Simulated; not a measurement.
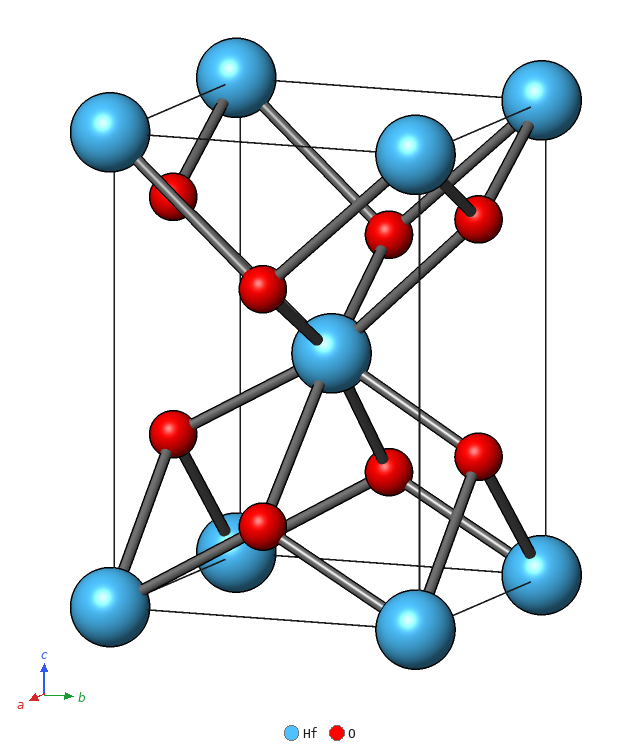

The image is a ball-and-stick drawing of a crystal, viewed slightly off an axis. Atoms at the boundary of the unit cell (the box) are drawn once for each face, edge or corner they touch.

HfO$_{2}$, a = 3.60 Å, b = 3.60 Å, c = 5.26 Å, α = 90.00°, β = 90.00°, γ = 90.00°.

Setup: DFT PBE, scalar-relativistic, plane waves, PAW; wavefunction cutoff 420 eV, k-points on a 6×6×4 grid, Gaussian smearing of 0.05 eV, no spin polarisation.

Is it conducting or gapped at this level?

An insulator at this level, with a gap of 4.68 eV on the k-mesh (the true edges may lie between mesh points, so the gap can be somewhat smaller).

Which way would the volume go on relaxing?

The computed pressure is 0.3 GPa (compressed: it would expand). The stress isn't hydrostatic: its largest component is 1.4 GPa in size.

The starting point was a structure listed in the Materials Project. The cell was then strained or its atoms displaced on purpose. A calculation with the program used it as input.

Cost: the PBE single point behind this (6 atoms in its input) needed 11 s of wall time on one thread of Arm Neoverse V2, with a peak memory of 0.36 GiB. Command: `dft run input.yaml --threads 1 --pin off --max-ram 2560MiB --backend cpu --events-out ev --progress --plain --runs-dir out`. The host was shared, and the program was a development build.
